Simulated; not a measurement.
## Nudged elastic band, with input and output: Ga6HN6 (charge −1) (part 1 of 3)

The run: nudged elastic band of Ga6HN6 (defect cell, 13 atoms in the cell, total charge −1). Method and program: DFT PBE, scalar-relativistic, plane waves, PAW, no spin polarisation.

The structure derives from a Materials Project entry. It belongs to a series of runs on one base structure; here: climbing-image band for the jump of H by 2.62 A.

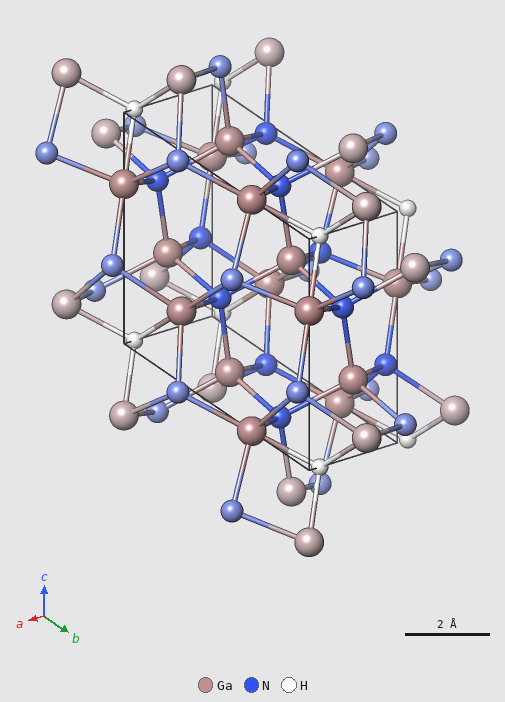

*The starting structure (ball-and-stick view of the cell of the calculation, seen slightly off an axis; neighbours outside the cell are drawn fainter). An atom can appear more than once, as a periodic image.*

Near neighbours in the periodic cell (some may lie outside the picture): Ga has 4 N at 1.93 to 1.98 Å; Ga has 1 H at 1.84 Å and 4 N at 1.99 Å; N has 4 Ga at 1.93 to 1.99 Å; H has 3 Ga at 1.84 Å.

Results in brief

```csv
quantity,value
outcome,converged
"highest image above the start",1.146 eV
"highest image above the end",1.146 eV
electrons treated,110
hardware,"4 threads of Arm Neoverse V2, 24 GiB of memory available, shared host"
wall time,75 s (CPU time 3.9 min)
peak memory,0.9 GiB
```

Remarks

The cell is charged and computed with a neutralising background, so its energy and pressure depend on the cell and aren't those of a real crystal. The order of the saddle point was not checked.

Input
```yaml
crystal:
  lattice:
    - [0.0, 0.0, -5.2431684262]
    - [4.827556226, 2.7871908866, 0.0]
    - [1.0e-10, -5.5743817732, 0.0]
  atoms:
    - { symbol: Ga, position: [0.5009730351, 0.6664445665, 0.6664487534] }
    - { symbol: Ga, position: [0.5009868261, 0.3335638758, -7.918e-06] }
    - { symbol: Ga, position: [0.5009413774, 0.9999879999, 0.3334868562] }
    - { symbol: Ga, position: [0.0007888931, 0.3103589092, 0.3103623611] }
    - { symbol: Ga, position: [0.0007570114, 4.1442e-06, 0.6897046292] }
    - { symbol: Ga, position: [0.0007754407, 0.6896695552, 7.918e-06] }
    - { symbol: "N", position: [0.1323631079, 0.6459481533, 0.6459514911] }
    - { symbol: "N", position: [0.1323686887, 0.3540706089, 1.62724e-05] }
    - { symbol: "N", position: [0.1323135936, 1.0000132561, 0.3540524879] }
    - { symbol: "N", position: [0.6215710558, 0.3387088259, 0.3386939207] }
    - { symbol: "N", position: [0.6215165409, -4.1442e-06, 0.6612372584] }
    - { symbol: "N", position: [0.6215786195, 0.6612958806, -1.89791e-05] }
    - { symbol: H, position: [0.8817855737, 2.37919e-05, -8.13381e-05] }
total_charge: -1
basis:
  ecutwfc: 420
  xc_grid: 2
kpoints:
  mp_grid: { grid: [3, 3, 3], shift: [0.0, 0.0, 0.0] }
hamiltonian:
  xc: pbe
scf:
  occupations: { method: gaussian, width: 0.02 }
output:
  forces: true
neb:
  images: 3
  f_tol: 0.05
  max_iterations: 70
  order_check: false
  final_atoms:
    - { symbol: Ga, position: [0.5007754407, 0.6896616372, 0.6896695552] }
    - { symbol: Ga, position: [0.5007570114, 0.310299515, 4.1442e-06] }
    - { symbol: Ga, position: [0.5007888931, 0.9999965482, 0.3103589092] }
    - { symbol: Ga, position: [0.0009868261, 0.3335717939, 0.3335638758] }
    - { symbol: Ga, position: [0.0009730351, -4.1869e-06, 0.6664445665] }
    - { symbol: Ga, position: [0.0009413774, 0.6665011437, -1.20001e-05] }
    - { symbol: "N", position: [0.1215786195, 0.6613148597, 0.6612958806] }
    - { symbol: "N", position: [0.1215165409, 0.3387585974, -4.1442e-06] }
    - { symbol: "N", position: [0.1215710558, 1.0000149053, 0.3387088259] }
    - { symbol: "N", position: [0.6323686887, 0.3540543366, 0.3540706089] }
    - { symbol: "N", position: [0.6323631079, -3.3378e-06, 0.6459481533] }
    - { symbol: "N", position: [0.6323135936, 0.6459607681, 1.32561e-05] }
    - { symbol: H, position: [0.3817855737, 0.00010513, 2.37919e-05] }
```

Launched with:
```bash
dft run input.yaml --threads 4 --pin off --max-ram 10240MiB --backend cpu --events-out ev --progress --plain --runs-dir out
```

Output
```
Warning: neb: disabling space-group detection — the band's intermediate images generally break the endpoint symmetry, so no spatial operation reduces the k-mesh or symmetrises the density, except that a semilocal band can use its path's symmetry ahead of convergence; time reversal is kept, so that k and −k are solved as one point where they differ and the mesh holds both, and exact exchange and, on two spinor components, a DFT+U term hold to it where the run has them: on two components no moment then forms, and a state that bears one, which a typed moment (crystal.atoms[].spin; refused beside efield: under a hybrid functional) reaches, can lie lower, under hf by electronvolts; crystal.symmetry.detect: false (a key that needs symmetry detection or time reversal refuses this as the deck is read) with time_reversal: false beside it drops time reversal too
Engine: dft, aarch64-unknown-linux-gnu
Pseudopotentials: kind: paw
Pseudopotential: Ga, paw, valence charge 13, recommended cutoff 420 eV (normal), Ga.paw
Pseudopotential: N, paw, valence charge 5, recommended cutoff 420 eV (normal), N.paw
Pseudopotential: H, paw, valence charge 1, recommended cutoff 420 eV (normal), H.paw
Functional definition: PBE
  parameter kappa = 0.804
  parameter beta = 0.06672455060314922
  exchange = pbe_x(kappa = kappa, mu = beta*pi^2/3)
  correlation = pbe_c(beta = beta)
parallel-image band execution: 3 concurrent image workers
NEB image 0
Crystal: 13 atoms, lattice volume = 141.097 Å³
Basis set: ecut = 420 eV, 2777 PW (Γ), exchange–correlation on 72×80×80 points (8 copies of the dense FFT grid, shifted against one another)
Bands: 68, of which v1, the nominal top of the filled ones, is band 55 counted from 1 (54 counted from 0)
Symmetry: 1 space group operations
k-points: 14 of 27 (time reversal used)
Non-local potential: Ga, projectors of the file, l = 0: 2, l = 1: 2, l = 2: 3, l = 3: 1
Non-local potential: N, projectors of the file, l = 0: 2, l = 1: 2, l = 2: 1
Non-local potential: H, projectors of the file, l = 0: 2, l = 1: 1
PAW form: soft (Blöchl's): semilocal exchange-correlation on the pseudo side does not see the compensation charge
PAW one-centre angular grid: Ga, 590 points (default); XC on 64 Gauss nodes
PAW one-centre angular grid: N, 110 points (default); XC on 64 Gauss nodes
PAW one-centre angular grid: H, 110 points (default); XC on 64 Gauss nodes
Initial density: superposition of atomic densities (neutral atoms scaled as one to the charged cell's electrons: chi_scale 0, normalization atom), corrected by the library's trained network
Initial wavefunctions: pseudopotential atomic-orbital guess
Functional: x = pbe(κ = 0.804, μ = 0.2195149727645171), c = pbe(β = 0.06672455060314922)
SCF iter   1: F=—  HF=-25010.854163 eV  |F-HF|=—  |Δ(HF+E_count)|=         —  Δρ=4.37e-2  dr2=1.72e0  ethr=1.77e-3  ⟨swp⟩=6.2  Hψ=3298  notcnv=0  defer=27
preconditioner: auto → Resta (q_TF=auto, 2.617 Å⁻¹)  ε∞=5.3  [insulator: Δε(μ)=1.543 eV  Ē_g=15.793 eV  σ=0.020 eV  W_gap=1.00  n_scr=46 (ndim 8)  ℏωp=32.8 eV  f_vac=0.011  D(μ)=0.00/eV (n_scr^D=0)  ε∞_Penn≈5.3]
SCF iter   2: F=—  HF=-25010.221753 eV  |F-HF|=—  |Δ(HF+E_count)|=   6.32e-1  Δρ=1.39e-2  dr2=2.58e-1  ethr=1.56e-3  ⟨swp⟩=2.0  Hψ=1871  notcnv=0  defer=102
SCF iter   3: F=—  HF=-25010.086574 eV  |F-HF|=—  |Δ(HF+E_count)|=   1.35e-1  Δρ=6.74e-3  dr2=6.81e-2  ethr=2.34e-4  ⟨swp⟩=2.1  Hψ=1671  notcnv=0  defer=102
SCF iter   4: F=—  HF=-25010.067941 eV  |F-HF|=—  |Δ(HF+E_count)|=   1.86e-2  Δρ=2.23e-3  dr2=4.63e-3  ethr=6.19e-5  ⟨swp⟩=2.1  Hψ=1872  notcnv=0  defer=102
SCF iter   5: F=—  HF=-25010.072124 eV  |F-HF|=—  |Δ(HF+E_count)|=   4.18e-3  Δρ=9.66e-4  dr2=8.73e-4  ethr=4.21e-6  ⟨swp⟩=2.0  Hψ=1700  notcnv=0  defer=102
SCF iter   6: F=—  HF=-25010.071984 eV  |F-HF|=—  |Δ(HF+E_count)|=   1.40e-4  Δρ=1.92e-4  dr2=5.63e-5  ethr=7.94e-7  ⟨swp⟩=2.0  Hψ=1572  notcnv=0  defer=102
SCF iter   7: F=—  HF=-25010.072055 eV  |F-HF|=—  |Δ(HF+E_count)|=   7.11e-5  Δρ=1.31e-4  dr2=2.18e-5  ethr=5.12e-8  ⟨swp⟩=2.0  Hψ=1625  notcnv=0  defer=102
SCF iter   8: F=—  HF=-25010.072052 eV  |F-HF|=—  |Δ(HF+E_count)|=   2.99e-6  Δρ=3.84e-5  dr2=1.77e-6  ethr=1.99e-8  ⟨swp⟩=2.0  Hψ=1580  notcnv=0  defer=102
SCF iter   9: F=—  HF=-25010.072052 eV  |F-HF|=—  |Δ(HF+E_count)|=   4.54e-7  Δρ=1.33e-5  dr2=2.22e-7  ethr=1.61e-9  ⟨swp⟩=2.0  Hψ=1579  notcnv=0  defer=102
SCF iter  10: F=-25010.072052 eV  HF=-25010.072052 eV  |F-HF|=5.71e-8  |Δ(HF+E_count)|=   1.51e-8  Δρ=7.19e-6  dr2=6.26e-8  ethr=9.09e-11  ⟨swp⟩=4.0  Hψ=3318  notcnv=0
SCF 1 converged in 10 iterations: F = -25010.072052 eV  dr2 = 6.26e-8
  greatest PAW one-centre occupation: 0.996 electrons in one spin orbital (limit 2), on the Ga atom at site 4 (counted from 0), in its partial waves of l = 2
NSCF: frozen V_eff on 14 k-points
NEB image 4
SCF iter   1: F=—  HF=-25010.854154 eV  |F-HF|=—  |Δ(HF+E_count)|=         —  Δρ=4.37e-2  dr2=1.72e0  ethr=1.77e-3  ⟨swp⟩=6.4  Hψ=3286  notcnv=0  defer=27
SCF iter   2: F=—  HF=-25010.221751 eV  |F-HF|=—  |Δ(HF+E_count)|=   6.32e-1  Δρ=1.39e-2  dr2=2.58e-1  ethr=1.56e-3  ⟨swp⟩=2.0  Hψ=1871  notcnv=0  defer=102
SCF iter   3: F=—  HF=-25010.086573 eV  |F-HF|=—  |Δ(HF+E_count)|=   1.35e-1  Δρ=6.74e-3  dr2=6.81e-2  ethr=2.34e-4  ⟨swp⟩=2.1  Hψ=1671  notcnv=0  defer=102
SCF iter   4: F=—  HF=-25010.067943 eV  |F-HF|=—  |Δ(HF+E_count)|=   1.86e-2  Δρ=2.23e-3  dr2=4.63e-3  ethr=6.19e-5  ⟨swp⟩=2.1  Hψ=1872  notcnv=0  defer=102
SCF iter   5: F=—  HF=-25010.072124 eV  |F-HF|=—  |Δ(HF+E_count)|=   4.18e-3  Δρ=9.66e-4  dr2=8.74e-4  ethr=4.20e-6  ⟨swp⟩=2.0  Hψ=1700  notcnv=0  defer=102
SCF iter   6: F=—  HF=-25010.071983 eV  |F-HF|=—  |Δ(HF+E_count)|=   1.41e-4  Δρ=1.92e-4  dr2=5.62e-5  ethr=7.94e-7  ⟨swp⟩=2.0  Hψ=1572  notcnv=0  defer=102
SCF iter   7: F=—  HF=-25010.072055 eV  |F-HF|=—  |Δ(HF+E_count)|=   7.21e-5  Δρ=1.31e-4  dr2=2.18e-5  ethr=5.11e-8  ⟨swp⟩=2.0  Hψ=1625  notcnv=0  defer=102
SCF iter   8: F=—  HF=-25010.072052 eV  |F-HF|=—  |Δ(HF+E_count)|=   2.96e-6  Δρ=3.83e-5  dr2=1.77e-6  ethr=1.98e-8  ⟨swp⟩=2.0  Hψ=1580  notcnv=0  defer=102
SCF iter   9: F=—  HF=-25010.072052 eV  |F-HF|=—  |Δ(HF+E_count)|=   4.54e-7  Δρ=1.33e-5  dr2=2.21e-7  ethr=1.61e-9  ⟨swp⟩=2.0  Hψ=1579  notcnv=0  defer=102
SCF iter  10: F=-25010.072052 eV  HF=-25010.072052 eV  |F-HF|=5.70e-8  |Δ(HF+E_count)|=   1.46e-8  Δρ=7.18e-6  dr2=6.24e-8  ethr=9.09e-11  ⟨swp⟩=4.0  Hψ=3318  notcnv=0
SCF 2 converged in 10 iterations: F = -25010.072052 eV  dr2 = 6.24e-8
  greatest PAW one-centre occupation: 0.996 electrons in one spin orbital (limit 2), on the Ga atom at site 1 (counted from 0), in its partial waves of l = 2
NSCF: frozen V_eff on 14 k-points
NEB end point (image 0): max|allowed force component| = 1.554e-2 eV/Å (the criterion of neb.relax_end_points is 1.000e-2)
NEB end point (image 4): max|allowed force component| = 1.554e-2 eV/Å (the criterion of neb.relax_end_points is 1.000e-2)
NEB image 1
SCF iter   1: F=—  HF=-25010.054634 eV  |F-HF|=—  |Δ(HF+E_count)|=         —  Δρ=4.60e-2  dr2=2.20e0  ethr=1.77e-3  ⟨swp⟩=6.5  Hψ=3345  notcnv=0  defer=13
preconditioner: auto → Resta (q_TF=auto, 2.617 Å⁻¹)  ε∞=5.4  [insulator: Δε(μ)=1.215 eV  Ē_g=15.714 eV  σ=0.020 eV  W_gap=1.00  n_scr=46 (ndim 8)  ℏωp=32.8 eV  f_vac=0.010  D(μ)=0.00/eV (n_scr^D=0)  ε∞_Penn≈5.4]
SCF iter   2: F=—  HF=-25009.331271 eV  |F-HF|=—  |Δ(HF+E_count)|=   7.23e-1  Δρ=1.61e-2  dr2=4.42e-1  ethr=1.77e-3  ⟨swp⟩=2.0  Hψ=1868  notcnv=0  defer=102
SCF iter   3: F=—  HF=-25009.154208 eV  |F-HF|=—  |Δ(HF+E_count)|=   1.77e-1  Δρ=7.35e-3  dr2=9.31e-2  ethr=4.02e-4  ⟨swp⟩=2.0  Hψ=1616  notcnv=0  defer=102
SCF iter   4: F=—  HF=-25009.125719 eV  |F-HF|=—  |Δ(HF+E_count)|=   2.85e-2  Δρ=2.73e-3  dr2=6.17e-3  ethr=8.46e-5  ⟨swp⟩=2.0  Hψ=1872  notcnv=0  defer=102
SCF iter   5: F=—  HF=-25009.128454 eV  |F-HF|=—  |Δ(HF+E_count)|=   2.73e-3  Δρ=4.04e-4  dr2=1.95e-4  ethr=5.61e-6  ⟨swp⟩=2.0  Hψ=1631  notcnv=0  defer=102
SCF iter   6: F=—  HF=-25009.128494 eV  |F-HF|=—  |Δ(HF+E_count)|=   4.04e-5  Δρ=1.84e-4  dr2=3.21e-5  ethr=1.77e-7  ⟨swp⟩=2.0  Hψ=1618  notcnv=0  defer=102
SCF iter   7: F=—  HF=-25009.128516 eV  |F-HF|=—  |Δ(HF+E_count)|=   2.16e-5  Δρ=7.60e-5  dr2=5.61e-6  ethr=2.92e-8  ⟨swp⟩=2.0  Hψ=1619  notcnv=0  defer=102
SCF iter   8: F=—  HF=-25009.128518 eV  |F-HF|=—  |Δ(HF+E_count)|=   2.38e-6  Δρ=1.81e-5  dr2=6.88e-7  ethr=5.10e-9  ⟨swp⟩=2.0  Hψ=1572  notcnv=0  defer=102
SCF iter   9: F=-25009.128518 eV  HF=-25009.128518 eV  |F-HF|=1.66e-8  |Δ(HF+E_count)|=   3.07e-7  Δρ=5.18e-6  dr2=5.31e-8  ethr=9.09e-11  ⟨swp⟩=4.0  Hψ=3309  notcnv=0
SCF 3 converged in 9 iterations: F = -25009.128518 eV  dr2 = 5.31e-8
NEB image 2
SCF iter   1: F=—  HF=-25009.111349 eV  |F-HF|=—  |Δ(HF+E_count)|=         —  Δρ=4.77e-2  dr2=2.56e0  ethr=1.77e-3  ⟨swp⟩=6.1  Hψ=3278  notcnv=0  defer=25
preconditioner: auto → Resta (q_TF=auto, 2.617 Å⁻¹)  ε∞=5.4  [insulator: Δε(μ)=0.974 eV  Ē_g=15.671 eV  σ=0.020 eV  W_gap=1.00  n_scr=46 (ndim 8)  ℏωp=32.8 eV  f_vac=0.010  D(μ)=0.00/eV (n_scr^D=0)  ε∞_Penn≈5.4]
SCF iter   2: F=—  HF=-25008.347829 eV  |F-HF|=—  |Δ(HF+E_count)|=   7.64e-1  Δρ=1.72e-2  dr2=5.87e-1  ethr=1.77e-3  ⟨swp⟩=2.0  Hψ=1871  notcnv=0  defer=102
SCF iter   3: F=—  HF=-25008.147737 eV  |F-HF|=—  |Δ(HF+E_count)|=   2.00e-1  Δρ=7.55e-3  dr2=1.24e-1  ethr=5.34e-4  ⟨swp⟩=2.3  Hψ=1620  notcnv=0  defer=102
SCF iter   4: F=—  HF=-25008.110708 eV  |F-HF|=—  |Δ(HF+E_count)|=   3.70e-2  Δρ=3.07e-3  dr2=1.30e-2  ethr=1.13e-4  ⟨swp⟩=2.5  Hψ=1884  notcnv=0  defer=101
SCF iter   5: F=—  HF=-25008.111339 eV  |F-HF|=—  |Δ(HF+E_count)|=   6.30e-4  Δρ=5.06e-4  dr2=6.78e-4  ethr=1.18e-5  ⟨swp⟩=3.0  Hψ=1702  notcnv=0  defer=101
SCF iter   6: F=—  HF=-25008.111309 eV  |F-HF|=—  |Δ(HF+E_count)|=   2.98e-5  Δρ=2.14e-4  dr2=4.31e-5  ethr=6.16e-7  ⟨swp⟩=2.0  Hψ=1355  notcnv=0  defer=101
SCF iter   7: F=—  HF=-25008.111362 eV  |F-HF|=—  |Δ(HF+E_count)|=   5.32e-5  Δρ=1.14e-4  dr2=1.18e-5  ethr=3.92e-8  ⟨swp⟩=2.0  Hψ=1620  notcnv=0  defer=101
SCF iter   8: F=—  HF=-25008.111354 eV  |F-HF|=—  |Δ(HF+E_count)|=   7.79e-6  Δρ=3.80e-5  dr2=2.02e-6  ethr=1.07e-8  ⟨swp⟩=2.0  Hψ=1620  notcnv=0  defer=101
SCF iter   9: F=—  HF=-25008.111354 eV  |F-HF|=—  |Δ(HF+E_count)|=   1.23e-7  Δρ=9.76e-6  dr2=1.79e-7  ethr=1.83e-9  ⟨swp⟩=2.1  Hψ=1578  notcnv=0  defer=101
SCF iter  10: F=-25008.111354 eV  HF=-25008.111354 eV  |F-HF|=5.34e-9  |Δ(HF+E_count)|=   8.82e-8  Δρ=2.29e-6  dr2=8.46e-9  ethr=9.09e-11  ⟨swp⟩=4.0  Hψ=3119  notcnv=0
SCF 4 converged in 10 iterations: F = -25008.111354 eV  dr2 = 8.46e-9
NEB image 3
```
